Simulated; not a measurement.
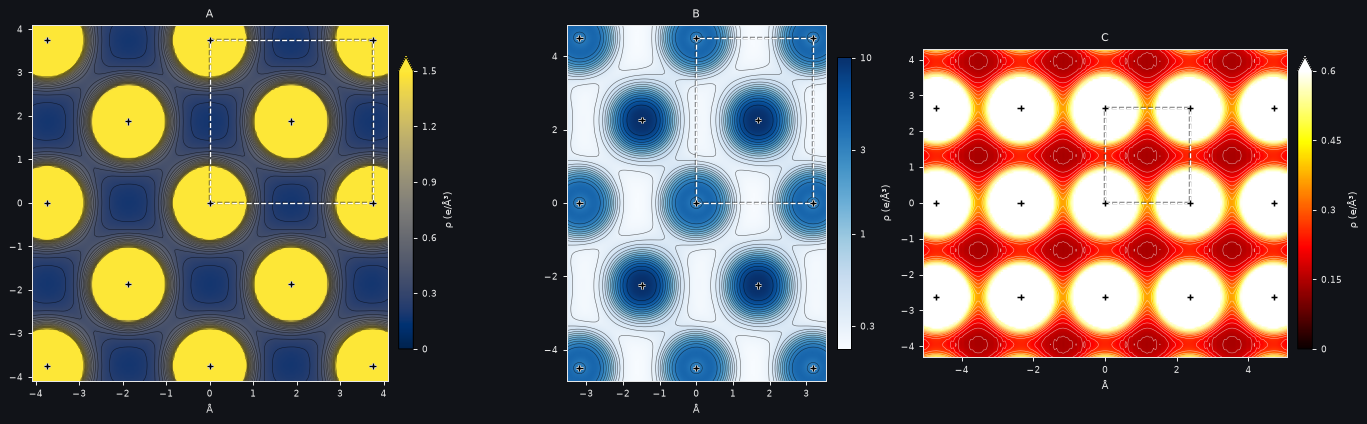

The valence electron density of 3 systems, each on a plane through atoms (crosses mark nuclei in the plane).

The calculation used an electronic-structure code, DFT PBEsol, scalar-relativistic, plane waves, PAW.

System 1: TaRu, the (11̄0) plane of the conventional cell. Space group P4mm; changed on purpose from its base cell (atom 1 (Ta) moved by (+0.000, -0.100) A along [1 1 0] and z); not relaxed (largest force 0.4 eV/Å); computed pressure about −10 GPa in this cell; computed without spin polarisation.

System 2: Cu, the (010) plane of the conventional cell. Space group Cmcm; a cell that goes back to a database of computed crystals (as listed there, or changed since), not necessarily the ambient phase; computed without spin polarisation.

```cif
data_structure
_symmetry_space_group_name_H-M 'P 1'
_symmetry_Int_Tables_number 1
_cell_length_a 2.3607
_cell_length_b 7.7041
_cell_length_c 2.6379
_cell_angle_alpha 90.000
_cell_angle_beta 90.000
_cell_angle_gamma 90.000
_cell_volume 47.98
loop_
_atom_site_label
_atom_site_type_symbol
_atom_site_fract_x
_atom_site_fract_y
_atom_site_fract_z
_atom_site_occupancy
Cu1 Cu 0.00000 0.86613 0.25000 1
Cu2 Cu 0.50000 0.36613 0.25000 1
Cu3 Cu 0.00000 0.13387 0.75000 1
Cu4 Cu 0.50000 0.63387 0.75000 1
```

System 3: Rh, the (010) plane of the conventional cell. Space group Fm-3m; changed on purpose from its base cell (strain -0.015 along x and y, -0.015 along z, atoms carried along); computed pressure about 9 GPa in this cell; computed without spin polarisation.

```cif
data_structure
_symmetry_space_group_name_H-M 'P 1'
_symmetry_Int_Tables_number 1
_cell_length_a 3.7461
_cell_length_b 3.7461
_cell_length_c 3.7461
_cell_angle_alpha 90.000
_cell_angle_beta 90.000
_cell_angle_gamma 90.000
_cell_volume 52.57
loop_
_atom_site_label
_atom_site_type_symbol
_atom_site_fract_x
_atom_site_fract_y
_atom_site_fract_z
_atom_site_occupancy
Rh1 Rh 0.00000 0.00000 0.00000 1
Rh2 Rh 0.50000 0.50000 0.00000 1
Rh3 Rh 0.50000 0.00000 0.50000 1
Rh4 Rh 0.00000 0.50000 0.50000 1
```

Which map belongs to which system?

Panel A is system 3, Rh: the plane holds Rh. Rh–Rh (2.65 Å): ρ at the midpoint is about 0.39 e/Å³. Panel B is system 1, TaRu: the plane holds Ta and Ru. Ta–Ru (2.70 Å): ρ is about 0.39 e/Å³ halfway. Panel C is system 2, Cu: the plane holds Cu. Cu–Cu (2.36 Å): ρ is about 0.36 e/Å³ halfway.

Cost: 3 timed runs behind this (PBEsol single point) needed 5.2 to 82 s of wall time each, on one thread of Intel Xeon Platinum 8259CL (Skylake/Cascade Lake). Launch command: `dft run input.yaml --threads 1 --pin off --max-ram 2560MiB --backend cpu --events-out ev --progress --plain --runs-dir out`. The hosts were shared with other jobs. The program was a development build.
